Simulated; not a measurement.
Cu$_{9}$O$_{8}$: single-point calculation (part 1 of 2)

The run: single-point calculation of Cu$_{9}$O$_{8}$ (slab, 17 atoms in the cell). Method and program: DFT PBEsol, scalar-relativistic, plane waves, PAW, no spin polarisation.

The structure derives from an entry of the Crystallography Open Database. It belongs to a series of runs on one base structure; here: field: 1.5. Figures and captions count atoms from 1; the log counts them from 0 in places.

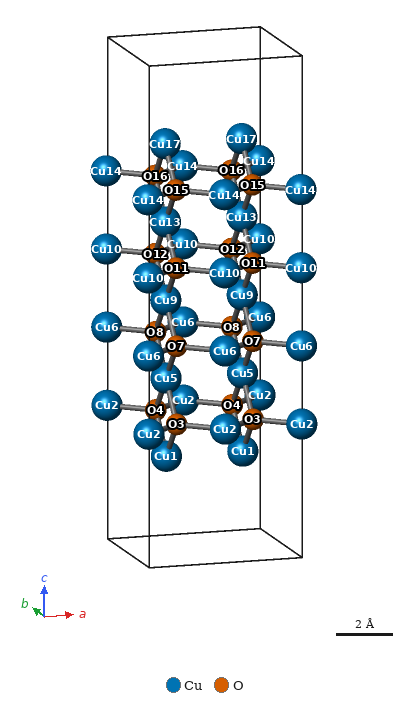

*The structure (ball-and-stick view of the 2 × 1 repeat of the cell, with the vacuum cut short, seen slightly off an axis; atoms are numbered from 1 in the order of the input).*

Input file
```yaml
crystal:
  lattice:
    - [2.8941129443, 0.0, 0.0]
    - [0.0006761956, 5.0920243077, 0.0]
    - [0.0, 0.0, 26.5763574976]
  atoms:
    - { symbol: Cu, position: [0.4959663325, 0.4999248288, 0.2822057161] }
    - { symbol: Cu, position: [0.9939494988, 0.9998872432, 0.3366542871] }
    - { symbol: O, position: [0.4939097827, 0.2498872462, 0.3366499446] }
    - { symbol: O, position: [0.4939892149, 0.7498872402, 0.3366586296] }
    - { symbol: Cu, position: [0.4919326651, 0.4998496576, 0.3911028581] }
    - { symbol: Cu, position: [0.9899158314, 0.999812072, 0.445551429] }
    - { symbol: O, position: [0.4898761152, 0.249812075, 0.4455470865] }
    - { symbol: O, position: [0.4899555475, 0.749812069, 0.4455557715] }
    - { symbol: Cu, position: [0.4878989976, 0.4997744864, 0.5] }
    - { symbol: Cu, position: [0.9858821639, 0.9997369008, 0.554448571] }
    - { symbol: O, position: [0.4858424478, 0.2497369038, 0.5544442285] }
    - { symbol: O, position: [0.48592188, 0.7497368978, 0.5544529135] }
    - { symbol: Cu, position: [0.4838653302, 0.4996993152, 0.6088971419] }
    - { symbol: Cu, position: [0.9818484964, 0.9996617296, 0.6633457129] }
    - { symbol: O, position: [0.4818087803, 0.2496617326, 0.6633413704] }
    - { symbol: O, position: [0.4818882126, 0.7496617266, 0.6633500554] }
    - { symbol: Cu, position: [0.4798316627, 0.499624144, 0.7177942839] }
basis:
  ecutwfc: 420
kpoints:
  mp_grid: { grid: [12, 7, 1] }
hamiltonian:
  xc: pbesol
scf:
  occupations: { method: gaussian, width: 0.1 }
  max_iter: 74
output:
  forces: true
  stress: true
  eigenvalues: true
efield:
  axis: 3
  dipole_correction: true
  ramp_width: 0.04
  amplitude: 1.5
```

Machine: 2 threads of AMD EPYC (Zen 5), 64 GiB of memory available, shared host.

Command:
```bash
dft run input.yaml --threads 2 --pin off --max-ram 5120MiB --backend cpu --events-out ev --progress --plain --runs-dir out
```

Log
```
Engine: dft, x86_64-unknown-linux-gnu
Pseudopotentials: kind: paw
Pseudopotential: Cu, paw, valence charge 19, recommended cutoff 420 eV (normal), Cu.paw
Pseudopotential: O, paw, valence charge 6, recommended cutoff 420 eV (normal), O.paw
Functional definition: PBEsol
  exchange = pbesol_x
  correlation = pbesol_c
Crystal: 17 atoms, lattice volume = 391.653 Å³
Basis set: ecut = 420 eV, 7669 PW (Γ), exchange–correlation on 40×72×360 points (8 copies of the dense FFT grid, shifted against one another)
Bands: 132, of which v1, the nominal top of the filled ones, is band 110 counted from 1 (109 counted from 0)
Symmetry: 1 space group operations
k-points: 43 of 84 (time reversal used)
Non-local potential: Cu, projectors of the file, l = 0: 3, l = 1: 2, l = 2: 3, l = 3: 1
Non-local potential: O, projectors of the file, l = 0: 2, l = 1: 2, l = 2: 1
PAW form: soft (Blöchl's): semilocal exchange-correlation on the pseudo side does not see the compensation charge
PAW frozen core: Cu, regenerated for the run's functional, and the local potential with it (the file was generated under x = pbe(κ = 0.804, μ = 0.2195149727645171), c = pbe(β = 0.06672455060314922))
PAW frozen core: O, regenerated for the run's functional, and the local potential with it (the file was generated under x = pbe(κ = 0.804, μ = 0.2195149727645171), c = pbe(β = 0.06672455060314922))
PAW one-centre angular grid: Cu, 590 points (default); XC on 64 Gauss nodes
PAW one-centre angular grid: O, 110 points (default); XC on 64 Gauss nodes
Initial density: superposition of atomic densities (neutral atoms: chi_scale 0, normalization atom, screened)
Initial wavefunctions: pseudopotential atomic-orbital guess
Functional: x = pbesol(κ = 0.804, μ = 0.12345679012345678), c = pbesol(β = 0.046)
SCF iter   1: F=—  HF=-63802.558299 eV  |F-HF|=—  |Δ(HF+E_count)|=         —  Δρ=2.93e-1  dr2=1.01e3  ethr=3.10e-3  p=2.124 e·Å  D=9.81e-1 V/Å  ΔV_dip=-26.08 eV  dr2_dipole=4.69e2  V_vac-E_F(+/−)=11.80/3.94 eV  ⟨swp⟩=6.7  Hψ=23128  notcnv=0  defer=152
efield: sawtooth ramp at fractional position 0.9800 (placed from the atoms, in the widest stretch of the axis that holds none; the zero of the levels goes with the place), width 0.0400; the density the first Hamiltonian is built on has a dipole p = 2.124 e·Å; the dipole correction subtracts the counter field D = 9.81e-1 V/Å, which shifts the + side's vacuum level by -26.08 eV against the − side's; the planar-averaged density in the ramp window peaks in size at 6.0e-3 e/Å³
preconditioner: auto → LDOS  [metal: Δε(μ)=0.004 eV  Ē_g=10.350 eV  σ=0.100 eV  W_gap=0.02  n_scr=82 (ndim 8)  ℏωp=22.7 eV  f_vac=0.502  D(μ)=18.15/eV (n_scr^D=182)  β→1.0]
SCF iter   2: F=—  HF=-63927.462486 eV  |F-HF|=—  |Δ(HF+E_count)|=    1.25e2  Δρ=3.61e-1  dr2=5.01e3  ethr=3.10e-3  p=1.642 e·Å  D=7.58e-1 V/Å  ΔV_dip=-20.16 eV  dr2_dipole=1.74e3  V_vac-E_F(+/−)=6.76/-6.56 eV  ⟨swp⟩=5.4  Hψ=15160  notcnv=0  defer=557  recentre
SCF iter   3: F=—  HF=-63794.357790 eV  |F-HF|=—  |Δ(HF+E_count)|=    1.33e2  Δρ=2.16e-1  dr2=1.91e2  ethr=3.10e-3  p=2.088 e·Å  D=9.65e-1 V/Å  ΔV_dip=-25.64 eV  dr2_dipole=1.52e1  V_vac-E_F(+/−)=12.29/4.09 eV  ⟨swp⟩=4.0  Hψ=15439  notcnv=0  defer=592
SCF iter   4: F=—  HF=-63784.200534 eV  |F-HF|=—  |Δ(HF+E_count)|=    1.02e1  Δρ=1.43e-1  dr2=8.75e1  ethr=3.10e-3  p=2.411 e·Å  D=1.11e0 V/Å  ΔV_dip=-29.61 eV  dr2_dipole=3.12e0  V_vac-E_F(+/−)=13.57/8.26 eV  ⟨swp⟩=3.3  Hψ=11189  notcnv=0  defer=597
SCF iter   5: F=—  HF=-63778.364376 eV  |F-HF|=—  |Δ(HF+E_count)|=    5.84e0  Δρ=1.02e-1  dr2=4.94e1  ethr=3.10e-3  p=2.471 e·Å  D=1.14e0 V/Å  ΔV_dip=-30.34 eV  dr2_dipole=7.48e-3  V_vac-E_F(+/−)=13.44/8.68 eV  ⟨swp⟩=3.0  Hψ=12256  notcnv=0  defer=552
SCF iter   6: F=—  HF=-63774.018407 eV  |F-HF|=—  |Δ(HF+E_count)|=    4.35e0  Δρ=7.20e-2  dr2=3.55e1  ethr=3.10e-3  p=1.961 e·Å  D=9.06e-1 V/Å  ΔV_dip=-24.08 eV  dr2_dipole=7.00e0  V_vac-E_F(+/−)=12.39/2.46 eV  ⟨swp⟩=2.9  Hψ=9087  notcnv=0  defer=580
SCF iter   7: F=—  HF=-63775.279476 eV  |F-HF|=—  |Δ(HF+E_count)|=    1.26e0  Δρ=1.23e-1  dr2=9.63e1  ethr=3.10e-3  p=1.575 e·Å  D=7.28e-1 V/Å  ΔV_dip=-19.34 eV  dr2_dipole=6.41e1  V_vac-E_F(+/−)=10.24/-3.11 eV  ⟨swp⟩=3.1  Hψ=11465  notcnv=0  defer=628  recentre
SCF iter   8: F=—  HF=-63772.839760 eV  |F-HF|=—  |Δ(HF+E_count)|=    2.44e0  Δρ=4.04e-2  dr2=2.04e1  ethr=3.10e-3  p=1.911 e·Å  D=8.83e-1 V/Å  ΔV_dip=-23.47 eV  dr2_dipole=1.19e1  V_vac-E_F(+/−)=11.78/1.46 eV  ⟨swp⟩=2.5  Hψ=11229  notcnv=0  defer=569
SCF iter   9: F=—  HF=-63772.943532 eV  |F-HF|=—  |Δ(HF+E_count)|=   1.04e-1  Δρ=3.70e-2  dr2=9.83e0  ethr=3.10e-3  p=1.886 e·Å  D=8.71e-1 V/Å  ΔV_dip=-23.15 eV  dr2_dipole=4.01e0  V_vac-E_F(+/−)=11.69/1.13 eV  ⟨swp⟩=2.2  Hψ=5611  notcnv=0  defer=571
SCF iter  10: F=—  HF=-63772.762366 eV  |F-HF|=—  |Δ(HF+E_count)|=   1.81e-1  Δρ=1.37e-2  dr2=8.24e-1  ethr=3.10e-3  p=1.924 e·Å  D=8.89e-1 V/Å  ΔV_dip=-23.63 eV  dr2_dipole=3.21e-1  V_vac-E_F(+/−)=11.75/1.61 eV  ⟨swp⟩=2.0  Hψ=6845  notcnv=0  defer=575
SCF iter  11: F=—  HF=-63772.713086 eV  |F-HF|=—  |Δ(HF+E_count)|=   4.93e-2  Δρ=9.41e-3  dr2=4.23e-1  ethr=3.76e-4  p=1.902 e·Å  D=8.79e-1 V/Å  ΔV_dip=-23.35 eV  dr2_dipole=8.74e-2  V_vac-E_F(+/−)=11.63/1.29 eV  ⟨swp⟩=2.0  Hψ=7697  notcnv=0  defer=610
SCF iter  12: F=—  HF=-63772.699915 eV  |F-HF|=—  |Δ(HF+E_count)|=   1.32e-2  Δρ=5.04e-3  dr2=1.12e-1  ethr=1.93e-4  p=1.885 e·Å  D=8.71e-1 V/Å  ΔV_dip=-23.15 eV  dr2_dipole=1.56e-2  V_vac-E_F(+/−)=11.52/1.06 eV  ⟨swp⟩=2.0  Hψ=6896  notcnv=0  defer=610
SCF iter  13: F=—  HF=-63772.696035 eV  |F-HF|=—  |Δ(HF+E_count)|=   3.88e-3  Δρ=2.18e-3  dr2=2.79e-2  ethr=5.13e-5  p=1.877 e·Å  D=8.67e-1 V/Å  ΔV_dip=-23.05 eV  dr2_dipole=1.83e-4  V_vac-E_F(+/−)=11.45/0.92 eV  ⟨swp⟩=2.0  Hψ=7938  notcnv=0  defer=609
SCF iter  14: F=—  HF=-63772.699351 eV  |F-HF|=—  |Δ(HF+E_count)|=   3.32e-3  Δρ=1.48e-3  dr2=9.29e-3  ethr=1.27e-5  p=1.868 e·Å  D=8.63e-1 V/Å  ΔV_dip=-22.94 eV  dr2_dipole=2.05e-4  V_vac-E_F(+/−)=11.42/0.81 eV  ⟨swp⟩=2.0  Hψ=6896  notcnv=0  defer=601
SCF iter  15: F=—  HF=-63772.699882 eV  |F-HF|=—  |Δ(HF+E_count)|=   5.31e-4  Δρ=7.87e-4  dr2=4.31e-3  ethr=4.24e-6  p=1.865 e·Å  D=8.62e-1 V/Å  ΔV_dip=-22.90 eV  dr2_dipole=1.30e-3  V_vac-E_F(+/−)=11.39/0.76 eV  ⟨swp⟩=2.2  Hψ=6916  notcnv=0  defer=603
SCF iter  16: F=—  HF=-63772.700003 eV  |F-HF|=—  |Δ(HF+E_count)|=   1.21e-4  Δρ=4.02e-4  dr2=8.83e-4  ethr=1.97e-6  p=1.863 e·Å  D=8.61e-1 V/Å  ΔV_dip=-22.88 eV  dr2_dipole=6.87e-5  V_vac-E_F(+/−)=11.38/0.73 eV  ⟨swp⟩=1.8  Hψ=5443  notcnv=0  defer=603
SCF iter  17: F=—  HF=-63772.700101 eV  |F-HF|=—  |Δ(HF+E_count)|=   9.81e-5  Δρ=1.15e-4  dr2=6.79e-5  ethr=4.03e-7  p=1.862 e·Å  D=8.60e-1 V/Å  ΔV_dip=-22.87 eV  dr2_dipole=2.07e-7  V_vac-E_F(+/−)=11.37/0.72 eV  ⟨swp⟩=2.1  Hψ=6818  notcnv=0  defer=603
SCF iter  18: F=—  HF=-63772.699948 eV  |F-HF|=—  |Δ(HF+E_count)|=   1.53e-4  Δρ=8.93e-5  dr2=4.74e-5  ethr=3.10e-8  p=1.863 e·Å  D=8.61e-1 V/Å  ΔV_dip=-22.87 eV  dr2_dipole=1.48e-5  V_vac-E_F(+/−)=11.37/0.72 eV  ⟨swp⟩=2.6  Hψ=8243  notcnv=0  defer=606
SCF iter  19: F=—  HF=-63772.699950 eV  |F-HF|=—  |Δ(HF+E_count)|=   1.53e-6  Δρ=3.68e-5  dr2=5.43e-6  ethr=2.16e-8  p=1.863 e·Å  D=8.61e-1 V/Å  ΔV_dip=-22.87 eV  dr2_dipole=6.33e-7  V_vac-E_F(+/−)=11.37/0.72 eV  ⟨swp⟩=1.6  Hψ=5367  notcnv=0  defer=606
SCF iter  20: F=—  HF=-63772.699950 eV  |F-HF|=—  |Δ(HF+E_count)|=   1.03e-7  Δρ=1.49e-5  dr2=1.02e-6  ethr=2.48e-9  p=1.863 e·Å  D=8.61e-1 V/Å  ΔV_dip=-22.87 eV  dr2_dipole=1.18e-7  V_vac-E_F(+/−)=11.37/0.72 eV  ⟨swp⟩=2.1  Hψ=7377  notcnv=0  defer=606
SCF iter  21: F=—  HF=-63772.699950 eV  |F-HF|=—  |Δ(HF+E_count)|=   6.97e-7  Δρ=9.77e-6  dr2=4.28e-7  ethr=4.67e-10  p=1.863 e·Å  D=8.61e-1 V/Å  ΔV_dip=-22.87 eV  dr2_dipole=8.80e-8  V_vac-E_F(+/−)=11.37/0.72 eV  ⟨swp⟩=2.2  Hψ=7111  notcnv=0  defer=606
SCF iter  22: F=-63772.699951 eV  HF=-63772.699951 eV  |F-HF|=1.15e-7  |Δ(HF+E_count)|=   2.93e-7  Δρ=4.78e-6  dr2=9.08e-8  ethr=4.57e-11  p=1.863 e·Å  D=8.61e-1 V/Å  ΔV_dip=-22.87 eV  dr2_dipole=7.14e-9  V_vac-E_F(+/−)=11.37/0.72 eV  ⟨swp⟩=15.8  Hψ=32752  notcnv=0
WARN: efield: at this solve's end the planar-averaged density reaches 4.11e-4 e/Å³ inside the ramp window [0.9424, 0.1160] (bound 1e-5 e/Å³); the window's nearer edge stands 4.42 Å from this solve's nearest atom along the axis. Its free energy, forces, stress, dipole, levels and responses can be off, and this figure does not tell by how much. The cell may have no vacuum along `efield.axis`. A short vacuum, a low `basis.ecutwfc` or `basis.ecutrho_ratio` and negative occupations (`scf.occupations.method`) can put density there. See the manual's quickstart, § The vacuum guard
SCF 1 converged in 22 iterations: F = -63772.699951 eV  dr2 = 9.08e-8
  greatest PAW one-centre occupation: 1.000 electrons in one spin orbital (limit 2), on the Cu atom at site 16 (counted from 0), in its partial waves of l = 0
```

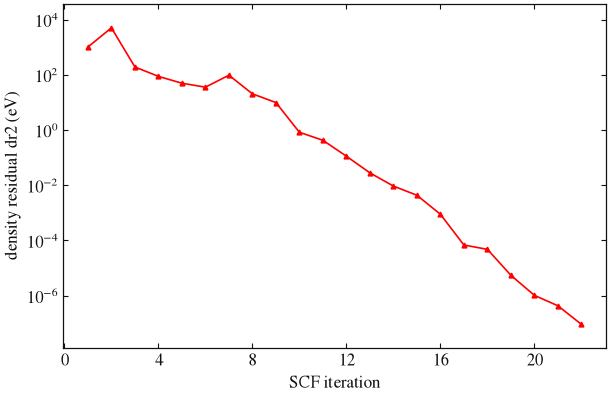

*Convergence of the self-consistent field: density residual dr2 against the SCF iteration.*

The residual falls unevenly and jumps up by a factor of two or more 2 times on the way down.

```
SCF converged after 22 iterations
Free energy (F): -63772.699951 eV
Harris-Foulkes:  -63772.699951 eV  (|F-HF|=1.15e-7)
Internal energy: -63772.642272 eV  (E = F + TS)
E sigma→0 (E₀):  -63772.671112 eV
Entropy (-TS):   -0.057678 eV (-3.393 meV/atom)
Fermi energy:    3.113414 eV
Dipole field:    D = 0.860605 V/Å  (p = 1.862702 e·Å, saw-weighted, corrected)
Work function:   not extracted (applied field tilts the vacuum); planar V_es + V_field profile in the machine report
Levels:          The Fermi level and band energies are counted from a zero that moves with the ramp; work functions are not
Vacuum region:   at the solve's end the planar-averaged density reaches 4.11e-4 e/Å³ inside the ramp window [0.9424, 0.1160] (bound 1e-5 e/Å³)
--- Per-component energies (eV) ---
  E_band       = -5864.654224
  E_kinetic    = 4065.946023
  E_local      = -405622.689612  (includes V_loc(G=0)·N_el)
  E_nonlocal   = 3933.138631
  E_hartree    = 198924.944906
  E_xc         = -1365.607627
  E_vxc        = -1762.114503  (∫ρ·V_xc dr)
  E_paw        = -15855.046949  (= ΣΔE_a)
  E_vpaw       = -4327.631832  (= ΣTr[D̂ρ^β])
  E_aug_tail   = 0.021963  (compensation charges beyond the density's cutoff)
  E_efield     = -1.992528  (sawtooth field / dipole correction)
  E_vefield    = -1.191003  (∫n·V_field dr)
  E_ewald      = 152146.504797
  E_core_change = 2.138123  (= ΣΔE_core)
  E_smearing   = -0.057678  (= −TS)
  E_closure    = -0.000000  (closes the sum)
  Σ components = -63772.699951   (vs F -63772.699951, Δ=0.00e0)
```

The PBEsol single point behind this (17 atoms in its input) took 1.7 min on 2 threads of AMD EPYC 9R45 (Zen 5). The machine was shared with other jobs. The program was a development build.
